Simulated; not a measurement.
Consider SiC.

The calculation's input:

```
crystal:
  lattice:
    - [4.3708489814, -0.0190958782, 0.0553702386]
    - [0.0190958782, -4.2749792681, -0.0001788364]
    - [-0.0553702386, -0.0001788364, -4.3639887299]
  atoms:
    - { symbol: Si, position: [-0.008658736, 0.4973938222, 0.5023847005] }
    - { symbol: Si, position: [0.5019668198, 0.002814988, 0.4975271928] }
    - { symbol: Si, position: [0.5061441793, 0.4989361863, -0.0098749333] }
    - { symbol: Si, position: [0.0041210674, 0.0038689317, 0.0029486814] }
    - { symbol: C, position: [0.7465833442, 0.754693147, 0.7473216451] }
    - { symbol: C, position: [0.2550926729, 0.244805118, 0.7599716563] }
    - { symbol: C, position: [0.2583587779, 0.7481457713, 0.2564947004] }
    - { symbol: C, position: [0.7363918744, 0.2493420355, 0.2432263568] }
basis:
  ecutwfc: 420
kpoints:
  mp_grid: { grid: [6, 6, 6] }
hamiltonian:
  xc: pbe
scf:
  occupations: { method: gaussian, width: 0.05 }
output:
  forces: true
  stress: true
  eigenvalues: true
  write_density: true
  write_potential: true
  elf: true
  volumetric_format: npy
```

Command:

```sh
dft run input.yaml --threads 1 --pin off --max-ram 2560MiB --backend cpu --events-out ev --progress --plain --runs-dir out
```

Below, planes, directions and counts refer to the conventional cell (a = 4.28 Å, b = 4.36 Å, c = 4.37 Å, α = 91.45°, β = 90.51°, γ = 90.00°).

Space group P1; changed on purpose from its base cell (all atoms moved at random (sigma 0.03 A a component), cell strained at random (sigma 0.01)); not relaxed (largest force 1.8 eV/Å); computed pressure about 7 GPa in this cell.

These are results of DFT PBE, scalar-relativistic, plane waves, PAW, not measurements.

What can the converged valence pseudo-density and electron localisation function tell about the bonding?

Si–C (1.86 Å): the density is about 0.92 e/Å³ at the midpoint; the ELF peaks at about 0.95 between the atoms: a covalent bond.
Si–C (1.92 Å): ρ is about 0.85 e/Å³ halfway; the ELF peaks at about 0.95 between the atoms (a shared electron pair).

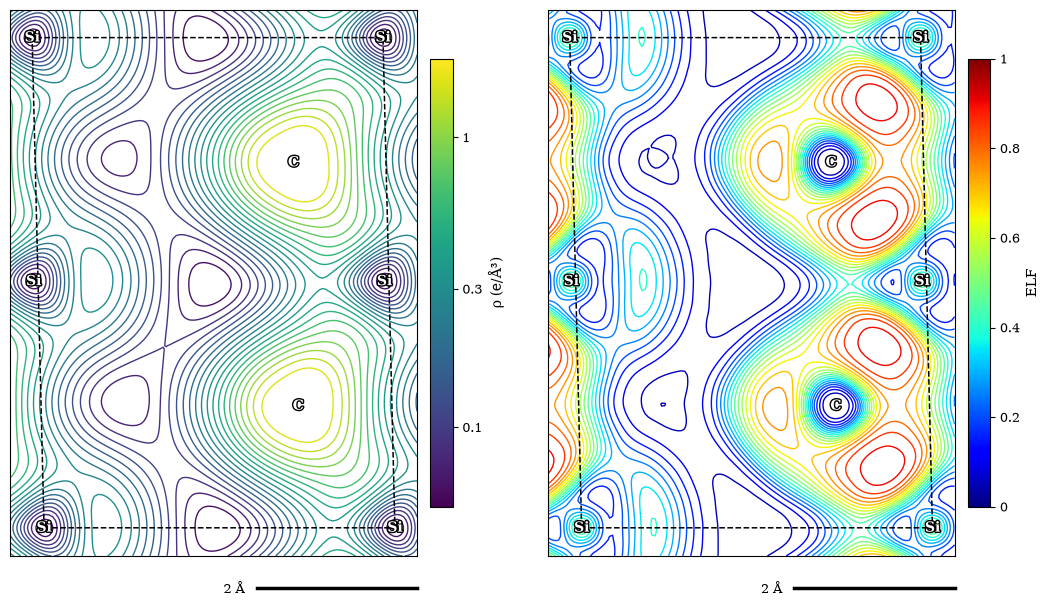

Computed valence pseudo-density and electron localisation function on the (11̄0) plane of the conventional cell, in this order. 

In a PAW calculation such maps are meaningful between the atoms, not at the nuclei.

Time and hardware: the PBE single point behind this (8 atoms in its input) took 32 s of wall time on one thread of Intel Xeon at 2.7 GHz, with a peak memory of 0.46 GiB. The host was shared, so the time is rough. The program was a development build.
